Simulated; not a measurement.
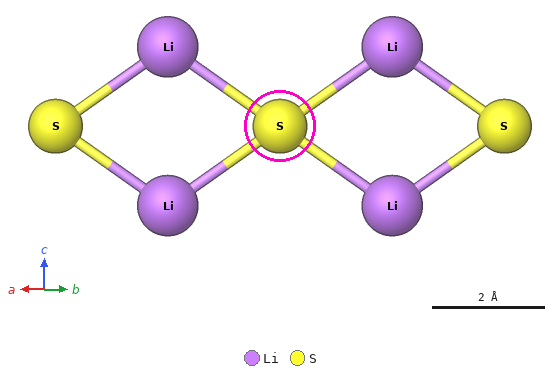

Perfect Li₂S. A ball-and-stick model of the atoms within 4.6 Å of one point, in a slice 3.4 Å thick across the line of sight, seen along [110].

Level of theory: DFT, PBE, plane-wave PAW, default files, scalar-relativistic. Set-up: plane-wave cutoff 420 eV; k-point mesh 3 × 3 × 3; occupations fermi dirac; smearing width 0.01 eV; no spin polarisation. The axes drawn are those of the host's conventional cell.

A sulfur atom is replaced by tellurium at the ringed place, in charge state 0. The supercell has 24 sites, and the atoms are relaxed at the host's cell.

### How do the neighbours respond?

In the host the S atom has 8 Li at 2.46 Å; the Te atom ends with 8 Li at 2.60 Å. Of the host's atoms, a lithium atom moves furthest from its site, by 0.14 Å. Relaxing the atoms from the host's sites lowers the energy by 0.53 eV.

The relaxed defect, seen from the same direction:

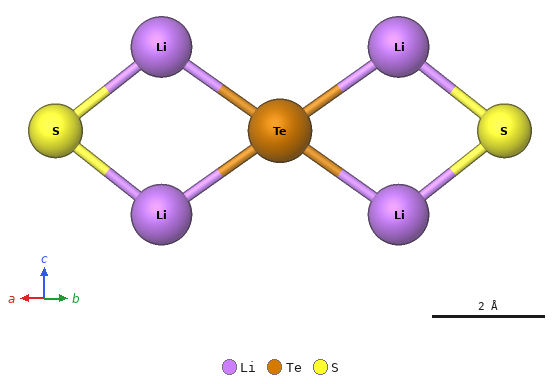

Limits of the set-up: the periodic images lie only 8.0 Å apart, so the values are limited by the cell's size.

Cost: a run of the calculation behind this (24 atoms in its input) took 26 s (wall time) on one thread of Arm Neoverse V2. Command: `dft run input.yaml --threads 1 --pin off --max-ram 2560MiB --backend cpu --events-out ev --progress --plain --runs-dir out`. The machine was shared, so the time is rough. The program was a development build.
